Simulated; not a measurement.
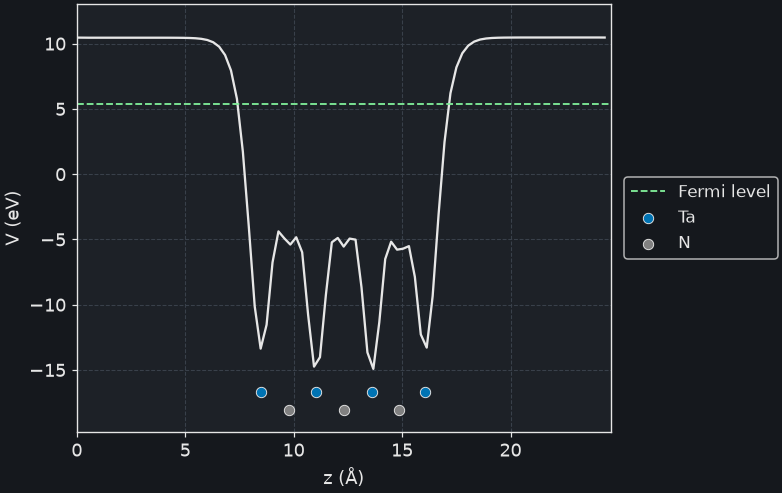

Plane-averaged electrostatic potential energy of an electron across the slab; circles at the bottom mark the heights of the atoms (positions after relaxation).

The input:

```
crystal:
  lattice:
    - [3.1088180366, 0.0, 0.0]
    - [-1.5544090183, 2.6923153954, 0.0]
    - [0.0, 0.0, 24.6150178928]
  atoms:
    - { symbol: Ta, position: [0.3333333333, 0.6666666667, 0.3453176446] }
    - { symbol: "N", position: [0.6666666667, 0.3333333333, 0.3968784297] }
    - { symbol: Ta, position: [0.0, 0.0, 0.4484392149] }
    - { symbol: "N", position: [0.3333333333, 0.6666666667, 0.5] }
    - { symbol: Ta, position: [0.6666666667, 0.3333333333, 0.5515607851] }
    - { symbol: "N", position: [0.0, 0.0, 0.6031215703] }
    - { symbol: Ta, position: [0.3333333333, 0.6666666667, 0.6546823554] }
basis:
  ecutwfc: 500
kpoints:
  mp_grid: { grid: [9, 9, 1] }
hamiltonian:
  xc: r2scan
scf:
  occupations: { method: gaussian, width: 0.1 }
output:
  forces: true
  eigenvalues: true
  write_density: true
  write_potential: true
  elf: true
  volumetric_format: npy
relax:
  adjacent_minimum: "off"
  f_tol: 0.03
  max_steps: 70
  constraints: [{ sites: [0, 1, 2] }]
efield:
  axis: 3
  dipole_correction: true
  ramp_width: 0.04
```

Command:
```bash
dft run input.yaml --threads 2 --pin off --max-ram 5120MiB --backend cpu --events-out ev --progress --plain --runs-dir out
```

Q: Read off the work function of each face.

A: The work function is 5.06 eV on the top face and 5.04 eV on the bottom face. The two vacuum levels nearly agree, so the slab has next to no dipole along its normal.

Q: How thick are slab and vacuum?

A: The outermost atoms are 7.6 Å apart, which leaves 17.0 Å of vacuum in a cell 24.6 Å high.

The electron count is odd and the run has no spin polarisation, so a magnetic state may lie lower. Spin-orbit coupling is left out, which matters for Ta.

A run of the r2SCAN relaxation behind this (7 atoms in its input) took 36 s of wall time on 2 threads of Intel Xeon 6975P-C (Granite Rapids), with a peak memory of 0.93 GiB. The host was shared, so the time is rough. The program was a development build.
